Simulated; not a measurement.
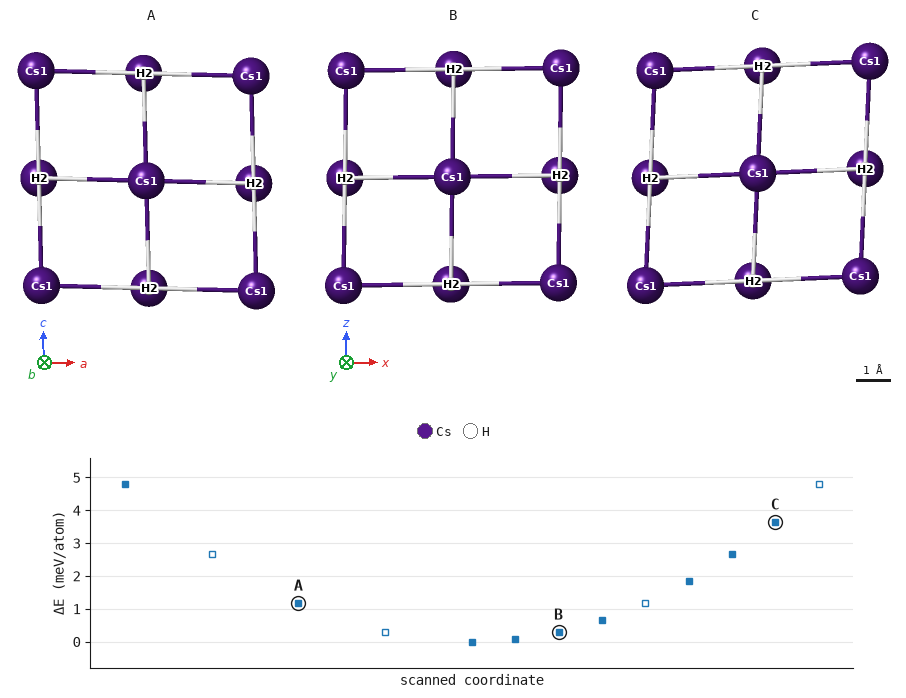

Frames of a one-coordinate scan of crystalline CsH (Fm-3m). x, y and z are the Cartesian axes of the input. Hollow markers are points alike by symmetry, not computed again. A ball-and-stick model of the conventional cell (4 times the calculation's cell), seen along the b axis. Lengths and directions refer to the drawn axes.

Level of theory: DFT r2SCAN, scalar-relativistic, plane waves, PAW. Set-up: plane-wave cutoff 500 eV; k-point mesh 6 × 6 × 6; occupations gaussian; smearing width 0.05 eV; no spin polarisation. Energies (free energies at the smearing named) are counted from the cell as listed in its source, which wasn't relaxed.

Q: What is being scanned?

A: The cell is strained in shear in the xz plane, with the atoms kept at their fractional coordinates. In the frames the strain is −0.05 (A), 0.025 (B), 0.0875 (C). Of the computed points the lowest is at the strain 0.00, 0.00 meV/atom. The curvature at zero strain, (1/V) d²E/dε², is about 4.6 GPa; it is C₅₅ with clamped ions. The distortion takes the space group from Fm-3m to Immm. At the strain −0.10 the cell of the drawing goes a 6.376 → 6.384 Å, c 6.376 → 6.384 Å, β 90.0° → 95.7°.

Time and hardware: 9 of the runs behind this (r2SCAN single point; inputs of 2 atoms) needed 5.9 to 7.6 s of wall time each (median 6.2 s), on one thread of Arm Neoverse V1. Launch command: `dft run input.yaml --threads 1 --pin off --max-ram 2560MiB --backend cpu --events-out ev --progress --plain --runs-dir out`. The hosts were shared, and the program was a development build.
